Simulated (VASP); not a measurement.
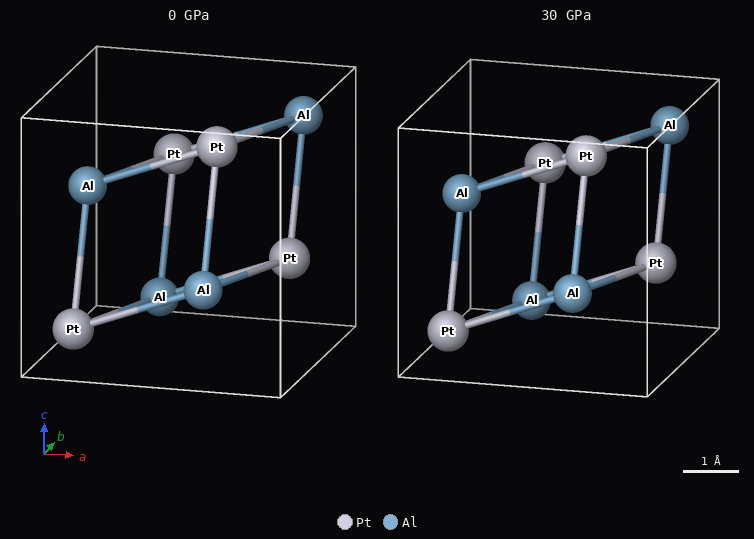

A crystal of AlPt (set up in P2_13), relaxed (cell and atoms) at several target pressures. The picture shows the first and the last member. The picture is a ball-and-stick view of the cell of the calculation, seen slightly off an axis.

Computed with VASP 6.6.1: PBE, VASP PAW PBE potentials, recommended. Settings: plane-wave cutoff 600 eV; k-point mesh 5 × 5 × 5; occupations fermi-dirac; smearing width 0.05 eV; no spin polarisation.

| pressure (GPa) | volume (Å³/atom) | a (Å) |
| --- | --- | --- |
| 0 | 14.847 | 4.916 |
| 2 | 14.693 | 4.899 |
| 5 | ? | ? |
| 10 | 14.145 | 4.837 |
| 20 | 13.602 | 4.774 |
| 30 | 13.151 | 4.721 |

Fill in the missing row.

Murnaghan's form V = V₀(1 + B′P/B₀)^(−1/B′), with V₀ = 14.847 Å³ from the row at zero pressure, fits the other rows with B₀ = 185 GPa and B′ = 4.57 (largest miss 0.004 Å³). At 5 GPa it gives 14.847 × (1 + 4.57 × 5/185)^(−1/4.57) = 14.473 Å³ per atom. The calculation gives 14.473 Å³/atom (a = 4.874 Å). The estimate is right to the digits shown. From the first member to the last: Al–Pt 2.647 → 2.532 Å, Al–Pt 2.632 → 2.525 Å.

The whole series:

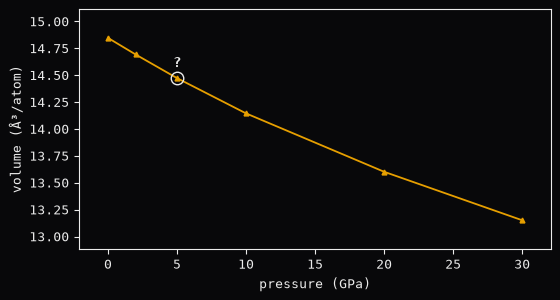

Time and hardware: 6 timed runs behind this (PBE cell relaxation; inputs of 8 atoms) took 3.5 to 8 min of wall time each (median 5.3 min), on one MPI rank of AMD EPYC 7571. Launch command: `mpirun -np 1 vasp_std > vasp.out`. The hosts were shared, so the times are rough.
